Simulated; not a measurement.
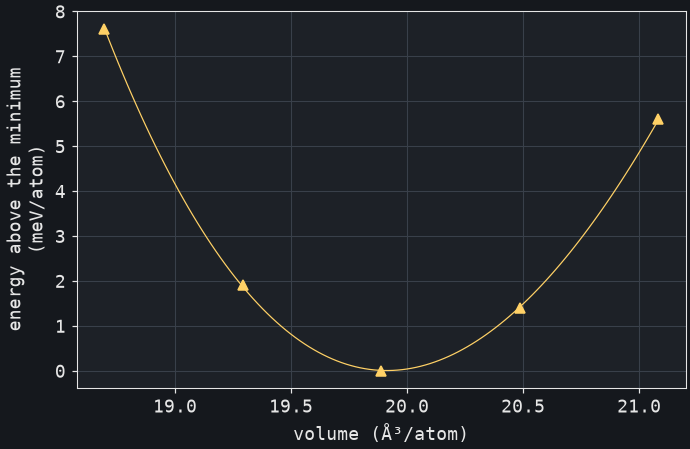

How it was computed, with an electronic-structure code: third-order Birch-Murnaghan fit to density functional energies at scaled volumes of the given relaxed cell, shape and atoms relaxed at each volume (as far as symmetry leaves them free); energies count from the fitted minimum; plane waves with PAW datasets, Γ-centred k mesh. Level: PBE, no spin polarisation.

wave cutoff 420 eV; k mesh 8×8×8; occupations Gaussian; smearing width 0.02 eV.

Cell as given: a = 3.832 Å, b = 3.832 Å, c = 3.832 Å, α = 60.00°, β = 60.00°, γ = 60.00°; 2 atoms.

Energy above the minimum against volume for KF, space group Fm-3m (No. 225).

A third-order Birch–Murnaghan fit gives V0 = 19.91 Å³/atom, B0 = 29 GPa and B′ = 4.8. The energy above the minimum is 7.6 meV/atom at volume 18.695 Å³/atom and 5.6 meV/atom at 21.082 Å³/atom; the lowest computed point is at volume 19.889 Å³/atom (0.0 meV/atom).

Time and hardware: 5 of the runs behind this (inputs of 2 atoms) took 1.2 to 2.8 s of wall time each (median 1.5 s), on 1 to 2 threads of Arm Neoverse V1 or Intel Xeon Platinum 8375C (Ice Lake). The hosts were shared, and the program was a development build.
